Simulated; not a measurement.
Structure data:

```xyz
8
Lattice="5.1678 0.0000 0.0000 0.0000 5.1678 0.0000 0.0000 0.0000 5.1678" Properties=species:S:1:pos:R:3 pbc="T T T"
Zr    0.0000    0.0000    0.0000
S     0.0000    2.5839    0.0000
Zr    0.0000    2.5839    2.5839
S     0.0000    0.0000    2.5839
Zr    2.5839    0.0000    2.5839
S     2.5839    2.5839    2.5839
Zr    2.5839    2.5839    0.0000
S     2.5839    0.0000    0.0000
```

**Work out the structure from the coordinates.**

It has the composition ZrS. The lattice is face-centred cubic and the space group Fm-3m (No. 225). Structure type: rock salt (NaCl type). The cell comprises 4 formula units: 4 Zr, 4 S. The Zr atoms are each bonded to six S in an octahedral arrangement at 2.58 Å. S is linked to six Zr in an octahedral arrangement at 2.58 Å. Some metal-metal contacts may not be counted. The bonds build a three-dimensional framework.

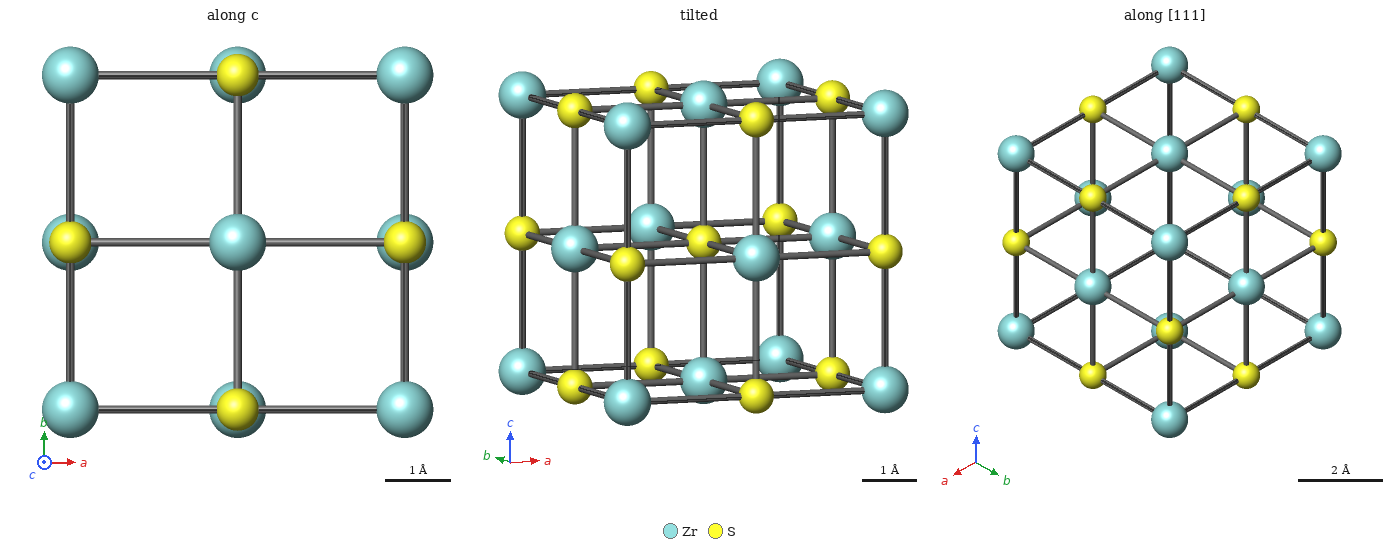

The structure above is drawn in ball-and-stick style and viewed along the c axis, slightly off an axis and along [111]. The conventional unit cell is drawn as a box.

The structure was taken from a structure based on an entry of the Crystallography Open Database. Earlier steps of the study may have refined or changed the cell and positions. A calculation with the program used it as input.

A run of the PBE+D3(BJ) single point behind this (2 atoms in its input) needed 2.8 s of wall time on 2 threads of AMD EPYC 7R43 (Zen 3), with a peak memory of 0.39 GiB. Launch command: `dft run input.yaml --threads 2 --pin off --max-ram 5120MiB --backend cpu --events-out ev --progress --plain --runs-dir out`. The host was shared, so the time is rough. The program was a development build.
